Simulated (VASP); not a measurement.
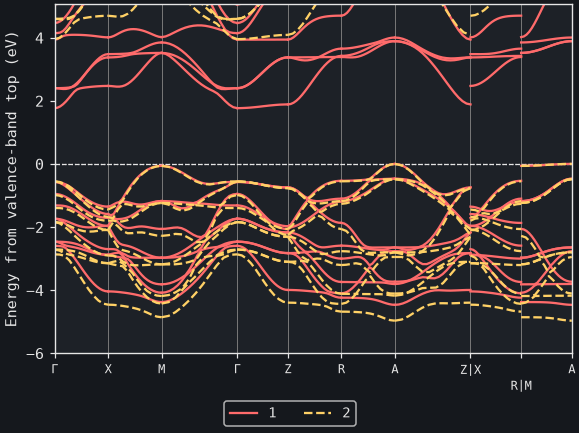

Band structures of BaTiO₃, space group P4mm (No. 99), 5 atoms in the cell (a = 3.997 Å, c = 4.219 Å (tetragonal axes)), by two methods on the same cell. Each is counted from its own valence-band top.

**Which curve is which? The methods: PBE, PBE0.**

1 is PBE; 2 is PBE0. PBE gives a gap of 1.77 eV along the path and PBE0 gives a gap of 3.96 eV along the path.

Settings. PBE: VASP PAW PBE potentials, release 64 (Ba_sv, Ti_sv, O), no spin polarisation, no spin-orbit coupling, 8×8×8 k mesh, 450 eV cutoff, Gaussian smearing of 0.02 eV (VASP). PBE0: VASP PAW PBE potentials, release 64 (Ba_sv, Ti_sv, O), no spin polarisation, no spin-orbit coupling, 6×6×6 k mesh, 450 eV cutoff, Gaussian smearing of 0.02 eV (VASP).

The cell was derived from a database entry in an earlier step, so it needn't be the measured one. PBE0: the PAW data sets were made with another functional. LDA, GGA and most meta-GGA functionals understate gaps.

Wall time of the runs with 5 atoms in the input: PBE band structure, 43 s; PBE0 band structure, 90 min. They ran on 4 MPI ranks of Intel Xeon Platinum 8488C (Sapphire Rapids). The times give a sense of scale, and aren't a controlled comparison. The hosts were shared, so the times are rough.
